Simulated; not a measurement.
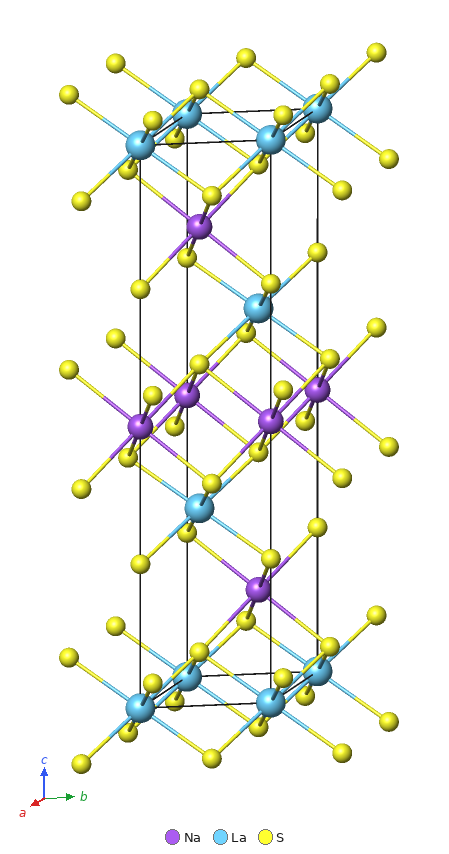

The structure above is drawn in ball-and-stick style and viewed slightly off an axis. Atoms at the boundary of the conventional unit cell (the box) are drawn once for each face, edge or corner they touch. Some neighbours outside the box are added.

The composition is NaLaS₂.

Which prototype does it follow?

Α-NaFeO₂ type.

Which atoms are bonded to Na?

Six S in an octahedral arrangement.

Does the bonding give isolated units, chains, sheets or a framework?

With all bonds counted the structure is a three-dimensional framework. Leaving out the bonds to Na, what remains is LaS2 layers parallel to (001).

The cell started as a structure listed in the Materials Project. The cell was then strained or its atoms displaced on purpose. The program was used for an electronic-structure calculation on it.

The r2SCAN single point behind this (4 atoms in its input) took 5.8 s on 4 threads of Arm Neoverse V2, with a peak memory of 0.71 GiB. The host was shared, and the program was a development build.
